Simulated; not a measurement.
The structure in question:

```
Mo S
1.0
     3.14953    0.00000    0.00000
    -1.57476    2.72757    0.00000
     0.00000    0.00000    6.64746
Mo S
1 2
Cartesian
  0.0000 0.0000 0.0000
  0.0000 1.8184 1.5668
  0.0000 1.8184 5.0807
```

### What does this file describe?

The compound is MoS$_{2}$. Its lattice is primitive hexagonal, its space group P-6m2 (No. 187). With Z = 1, the cell contains 1 Mo, 2 S. The coordination shell of Mo holds six S in a trigonal prismatic arrangement at 2.40 Å. Around each S lie three Mo in a trigonal pyramidal arrangement at 2.40 Å. Some metal-metal contacts may not be counted. The contacts within bonding distance build MoS2 layers parallel to (001).

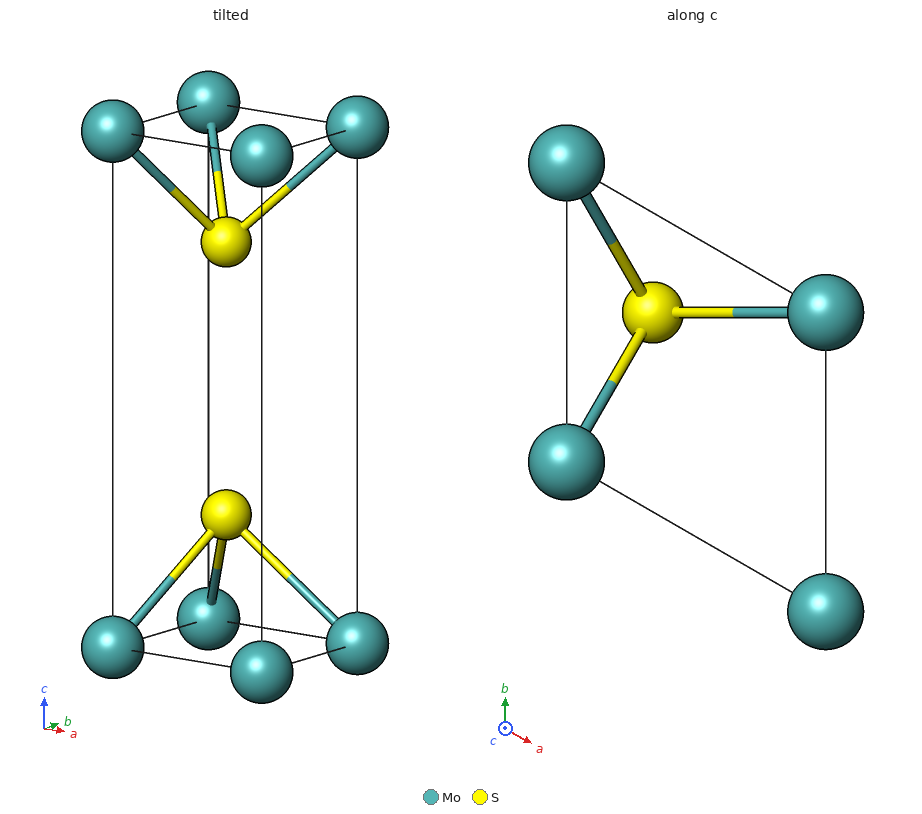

Shown here is a ball-and-stick view of the crystal, taken slightly off an axis and along the c axis. The conventional unit cell is outlined; an atom on or near a face, edge or corner is repeated at each equivalent position. Colours: molybdenum teal, sulfur yellow.

The structure was taken from a structure listed in the Materials Project. Earlier steps of the study, as a rule a relaxation of our own, may have changed the cell and positions, so they can lie some per cent off the listed ones. The program was used for an electronic-structure calculation on it.

A run of the calculation behind this (3 atoms in its input) took 1.1 s of wall time on 4 threads of AMD EPYC 9R45 (Zen 5), with a peak memory of 0.45 GiB. The command was `dft run input.yaml --threads 4 --pin off --max-ram 10240MiB --backend cpu --events-out ev --progress --plain --runs-dir out`. The host was shared, so the time is rough. The program was a development build.
